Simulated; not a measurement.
System: AlRu.

```xyz
2
Lattice="-2.9764 0.0000 0.0000 0.0000 0.0000 -2.9764 0.0000 -3.0657 0.0000" Properties=species:S:1:pos:R:3 pbc="T T T"
Al    0.0000    0.0000    0.0000
Ru   -1.4882   -1.5329   -1.4882
```

Space group P4/mmm; changed on purpose from its base cell (strain +0.0300 x Voigt [0, 1, 0, 0, 0, 0], atoms carried along); computed pressure about −6 GPa in this cell; computed without spin polarisation.

The calculation used DFT PBEsol, scalar-relativistic, plane waves, PAW.

Question: What can the converged valence pseudo-density and electron localisation function tell about the bonding?

Answer: Al–Ru (2.60 Å): ρ is about 0.35 e/Å³ halfway; the ELF is about 0.40 at the midpoint.
Ru–Ru (2.98 Å): ρ at the midpoint is about 0.29 e/Å³; the ELF is about 0.35 at the midpoint.

Question: Metal or insulator at this level of theory?

Answer: It has no gap at the Fermi level at this level of theory.

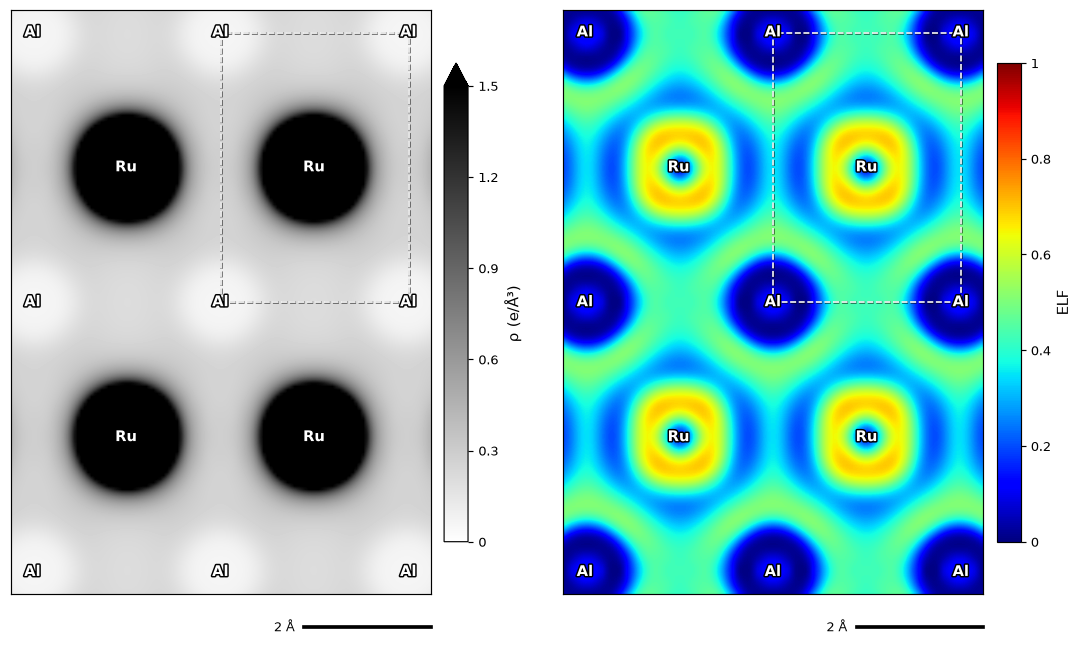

Computed valence pseudo-density and electron localisation function on the (011) plane of the conventional cell, in this order. 

Timing: the PBEsol single point behind this (2 atoms in its input) needed 7 s (wall time) on one thread of AMD EPYC 9R45 (Zen 5), with a peak memory of 0.55 GiB. The command was `dft run input.yaml --threads 1 --pin off --max-ram 2560MiB --backend cpu --events-out ev --progress --plain --runs-dir out`. The host was shared, and the program was a development build.
